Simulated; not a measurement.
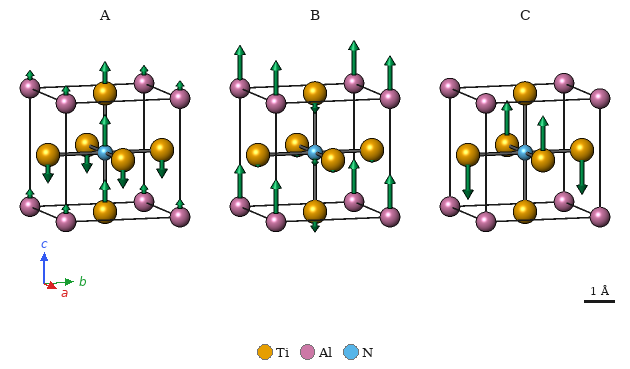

Modes of crystalline Ti3AlN relaxed at 5 GPa, space group Pm-3m (No. 221), at the zone centre (one member of each degenerate set). Displacements are drawn as green arrows; their common scale and sign are arbitrary. Style: ball-and-stick. Shown: the cell of the calculation, slightly off an axis. Only the shorter bonds are drawn.

These are results of an electronic-structure code, DFT PBE, scalar-relativistic, plane waves, PAW, not measurements.

The frequencies depend somewhat on the k-mesh and the smearing.

Q: Which are infrared-active and which Raman-active?

A: A is T₁u, infrared-active by symmetry (203 cm⁻¹). B is T₁u, infrared-active by symmetry (278 cm⁻¹). C is T₂u, silent by symmetry (neither infrared- nor Raman-active) (261 cm⁻¹). The crystal has a centre of inversion, so no mode is both. In a metal the free carriers screen the infrared response.

The PBE phonon run behind this took 54 s of wall time on 2 threads of Intel Xeon 6975P-C (Granite Rapids), with a peak memory of 1.8 GiB. The host was shared, and the program was a development build.
